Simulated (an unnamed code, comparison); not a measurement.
System: SrMoO₄ (tetragonal scheelite), space group I4_1/a (No. 88).

Computed with the unnamed code: density functional and related methods for the ideal system with static nuclei, beside a published experiment.

- measurement temperature: 300 K

The measurement: powder XRD; solid-state synthesis in air, 850-1000 C.

Settings: LDA: 420 eV, k mesh 6×6×6, own relaxed cell; PBE: 420 eV, k mesh 6×6×6, own relaxed cell; PBE+D3(BJ): 420 eV, k mesh 6×6×6, own relaxed cell; PBEsol: 420 eV, k mesh 6×6×6, own relaxed cell; r2SCAN: 500 eV, k mesh 6×6×6, own relaxed cell.

Predict the lattice constant a (I4_1/a, standard setting) by several levels of theory beside the measured value. The cases: LDA; PBE; PBE+D3(BJ); PBEsol; r2SCAN.

The measured value is 5.3909 Å. Nearest: PBEsol. From nearest to farthest: PBEsol 5.382 (−0.2 %); r2SCAN 5.410 (+0.4 %); PBE+D3(BJ) 5.417 (+0.5 %); PBE 5.464 (+1.4 %); LDA 5.317 (−1.4 %) (values in Å). The measurement lies within the span of the levels: LDA falls short and PBE overshoots, the usual pattern of over- and underbinding.

| source | lattice constant (Å) |
| --- | --- |
| LDA | 5.317 |
| PBE | 5.464 |
| PBE+D3(BJ) | 5.417 |
| PBEsol | 5.382 |
| r2SCAN | 5.410 |
| measured | 5.391 |

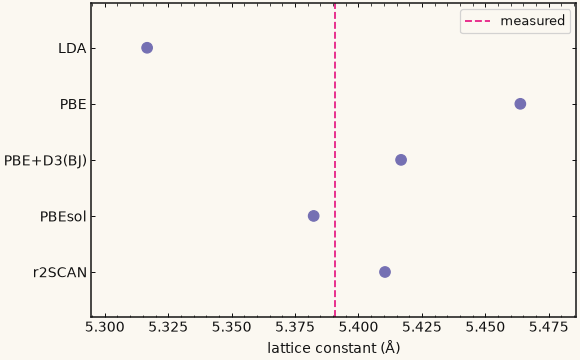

Keep in mind: measured value quoted from an earlier experiment; about the measurement: cell data quoted alongside standard card JCPDS 08-0482; no refinement or uncertainty given, probably a reference-card value; about the measurement and the calculation: same cell edge of the same tetragonal scheelite phase, measured at 300 K against static nuclei; possibly a reference-card value.

Notes kept with the whole set of runs made for this paper; some concern runs or levels that aren't shown here:
- The runs used are flagged as follows: distances lie near a switch of the dispersion term's coordination counting (PBE+D3(BJ) relax on 6×6×6).
- Finished on this crystal but giving none of the quantities compared: LC-wPBE.

Wall time of the runs with 12 atoms in the input, where recorded: PBE single point, 5.3 s; PBE cell relaxation (2 runs), 30 to 38 s each; PBEsol cell relaxation, 51 s; PBE+D3(BJ) cell relaxation, 53 s; LDA cell relaxation, 55 s; r2SCAN cell relaxation, 81 s. They ran on 4 threads of Arm Neoverse V2. Launch command: `dft run input.yaml --threads 4 --pin off --max-ram 10240MiB --backend cpu --events-out ev --progress --plain --runs-dir out`. The times give a sense of scale, and aren't a controlled comparison. The hosts were shared, so the times are rough. The unnamed code was a development build.
